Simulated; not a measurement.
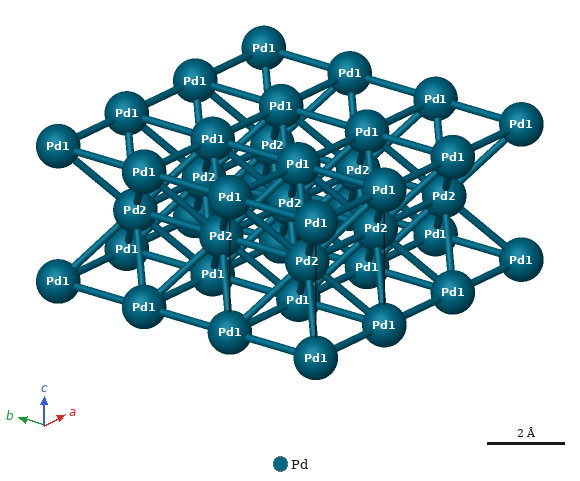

Solid Pd (set up in I4/mmm), before the relaxation. The picture is a ball-and-stick view of the reduced cell, repeated 3 × 3 × 1 with one cell outlined, seen from a free direction. Lengths and directions refer to the drawn axes.

Case: film's bulk on the substrate's plane, third vector and atoms relaxed.

Level of theory: DFT PBE, scalar-relativistic, plane waves, PAW.

The input:
```yaml
crystal:
  lattice:
    - [3.8482933217, 0.0, 0.0]
    - [0.0, 3.8482933217, 0.0]
    - [-1.9241466609, 0.0, 2.0290151924]
  atoms:
    - { symbol: Pd, position: [0.0, 0.0, 0.0] }
    - { symbol: Pd, position: [0.5, 0.5, 0.0] }
basis:
  ecutwfc: 420
kpoints:
  mp_grid: { grid: [9, 9, 17] }
hamiltonian:
  xc: pbe
scf:
  occupations: { method: gaussian, width: 0.1 }
output:
  forces: true
  stress: true
  eigenvalues: true
relax:
  adjacent_minimum: "off"
  f_tol: 0.01
  max_steps: 50
  cell: { fix: [a, b, gamma], stress_tol: 0.1 }
```

Launched with:
```bash
dft run input.yaml --threads 4 --pin off --max-ram 8192MiB --backend cpu --events-out ev --progress --plain --runs-dir out
```

Where does the relaxation end?

Answer. The energy falls by 0.3 meV per atom in 2 accepted moves (3 points after the start). All forces vanish by symmetry, so only the cell relaxes. The pressure goes from 3.63 to 2.59 GPa. At 1 point the geometry stayed and the basis and grid were re-selected for the new cell (energy shift of less than 0.05 meV per atom at most each time). The atoms keep their places relative to the cell (all moves are under 0.005 Å). The drawn cell changes as follows: a 2.796 → 2.807 Å (+0.4 %), b 2.796 → 2.803 Å (+0.2 %), c unchanged at 3.848 Å, γ 93.0° → 93.4°; the volume changes by +0.6 %. Near-neighbour distances that change, for instance: Pd1–Pd1 2.796 → 2.807 Å. The space group, which depends on the tolerance, stays I4/mmm (No. 139). The run took 25 s on 4 threads of Intel(R) Xeon(R) Platinum 8259CL CPU @ 2.50GHz (Skylake/Cascade Lake), with other jobs on the host, peak memory 0.55 GiB.
